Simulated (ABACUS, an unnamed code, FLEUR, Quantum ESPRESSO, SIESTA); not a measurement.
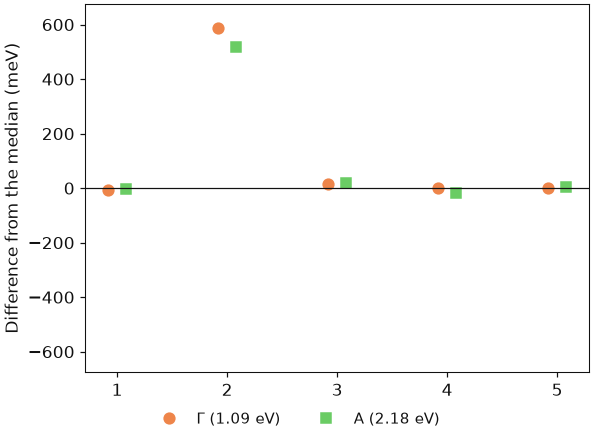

Lowest conduction level at each named k point, counted from the valence-band top at Γ, for wurtzite CuI, space group P6_3mc (No. 186), 4 atoms in the cell; a = 4.310 Å, c = 7.090 Å (hexagonal axes). Five programs ran PBE (no spin polarisation, no spin-orbit coupling) on the same cell and 7×7×4 k mesh. The plot shows each result less the median of the plane-wave and all-electron runs, which the legend gives.

> The programs are ABACUS, the unnamed code, FLEUR, Quantum ESPRESSO and SIESTA. Which number lies farthest out, and which program is it likely to be?

Number 2, off by +587 meV at Γ; it is SIESTA (local basis). The numbers: 1 ABACUS; 2 SIESTA; 3 the unnamed code; 4 Quantum ESPRESSO; 5 FLEUR.

The plane-wave and all-electron programs (unnamed code, FLEUR, Quantum ESPRESSO and ABACUS) agree within 39 meV at these points; their potentials differ as well, also in the shells treated as valence. SIESTA departs by up to +587 meV (at Γ).

| program | kind | valence electrons | Γ (eV) | A (eV) |
| --- | --- | --- | --- | --- |
| ABACUS | plane waves | 52 | 1.077 | 2.180 |
| SIESTA | local basis | 52 | 1.673 | 2.702 |
| unnamed code | plane waves | 72 | 1.102 | 2.203 |
| Quantum ESPRESSO | plane waves | 36 | 1.085 | 2.165 |
| FLEUR | all-electron | – | 1.086 | 2.187 |

Settings. PseudoDojo NC SR 0.4.1 PBE standard, 1252 eV cutoff, Fermi-Dirac smearing of 0.05 eV (ABACUS 3.10.1). PseudoDojo 0.4 standard (PBE files), Fermi-Dirac smearing of 0.05 eV (SIESTA 5.4.2). Unnamed-code PAW, 420 eV cutoff, Fermi-Dirac smearing of 0.05 eV (unnamed code). SSSP 1.3 efficiency PBE, 748 eV cutoff, Fermi-Dirac smearing of 0.05 eV (Quantum ESPRESSO 7.5). all-electron, Fermi-Dirac smearing of 0.05 eV (FLEUR).

Spin-orbit coupling is left out, which matters for I. LDA, GGA and most meta-GGA functionals understate gaps. The usual form of CuI is zincblende. SIESTA: the basis of atomic orbitals isn't converged, which shifts gaps and empty levels.

Wall times with 4 atoms in the input: PBE single point in the unnamed code, 4.6 s on 2 threads. The hosts were shared, and the unnamed code was a development build.
